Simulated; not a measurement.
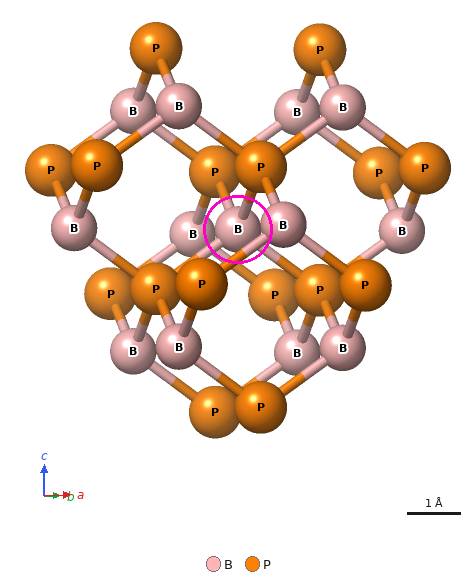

Perfect BP. A ball-and-stick model of the atoms within 3.8 Å of one point, seen from a free direction.

These are results of an electronic-structure code, DFT PBE, scalar-relativistic, plane waves, PAW, not measurements. (plane-wave cutoff 420 eV; k-point mesh 2 × 2 × 2; occupations gaussian; smearing width 0.01 eV; mesh shifted by (0.5, 0.5, 0.5); no spin polarisation) The cell is small and the k-mesh coarse, so the numbers are rough. A uniform background neutralises the charged cell. The axes drawn are those of the host's conventional cell.

A boron atom is replaced by carbon at the ringed place, in charge state +1. The supercell has 32 sites, and the atoms are relaxed at the host's cell.

Predict the relaxed surroundings of the defect.

In the host the B atom has 4 P at 1.97 Å; the C atom ends with 4 P at 1.94 Å. Of the host's atoms, a phosphorus atom moves furthest from its site, by 0.03 Å.

The relaxed defect, seen from the same direction:

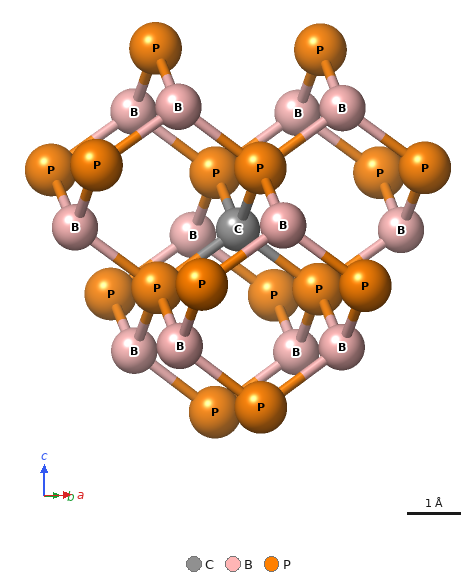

Wall times with 32 atoms in the input, where recorded: PBE single point, 1.7 s; PBE relaxation, 8.4 s. They ran on 4 threads of Arm Neoverse V2. This isn't a like-for-like benchmark. The machines were shared, so the times are rough. The program was a development build.
